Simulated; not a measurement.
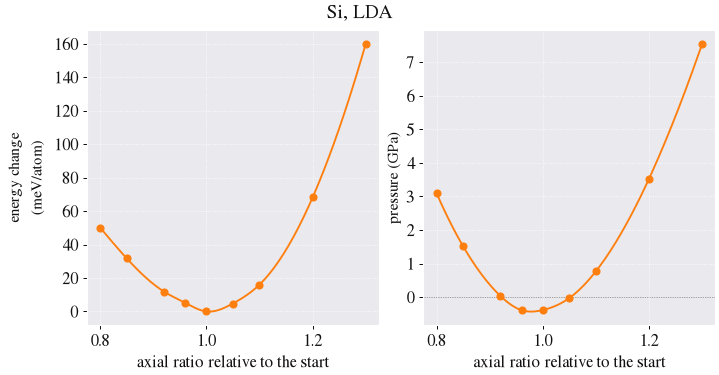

**Figure.** Energy change and pressure against relative axial ratio for Si, space group P6_3/mmc (No. 194).

The energy change is 50 meV/atom at relative axial ratio 0.80 and 160 meV/atom at 1.30; the lowest computed point is at relative axial ratio 1.00 (0 meV/atom), and no other minimum shows. The pressure goes from 3.097 GPa at relative axial ratio 0.80 to 7.548 GPa at 1.30, not monotonically, with a low of −0.391 GPa at 0.96, and changes sign near 0.92 and 1.05.

Calculation: deformation of a crystal at fixed volume, lengths along the axis scaled against those across it, fractional coordinates fixed, by plane-wave density functional theory with PAW datasets, free energies less that of the undisturbed cell, pressure positive in compression; scalar-relativistic. Level: LDA, no spin polarisation.

```tsv
setting	value
wave cutoff	420 eV
k mesh	24×24×12
occupations	Gaussian
smearing width	0.15 eV
k shift	(0, 0, 0) (mesh steps)
start	as given
path	axial
axis direction	(0, 0, 1) (Cartesian unit vector)
```

The given structure:
```yaml
crystal:
  lattice:
    - [2.66558, 0.00000, 0.00000]
    - [-1.33279, 2.30846, 0.00000]
    - [0.00000, 0.00000, 4.50627]
  atoms:
    - { symbol: Si, position: [0.33333, 0.66667, 0.25000] }
    - { symbol: Si, position: [0.66667, 0.33333, 0.75000] }
```

Keep in mind: reference crystal is not relaxed; the atomic fractions, and in a volume scan the shape, are frozen while scaling, which makes layered, chain and framework solids too stiff.

Timing: 9 of the runs behind this (LDA single point; inputs of 2 atoms) took 11 to 18 s of wall time each (median 13 s), on one thread of Intel Xeon at 2.5 GHz (Skylake/Cascade Lake). Launch command: `dft run input.yaml --threads 1 --pin off --max-ram 2560MiB --backend cpu --events-out ev --progress --plain --runs-dir out`. The hosts were shared, and the program was a development build.
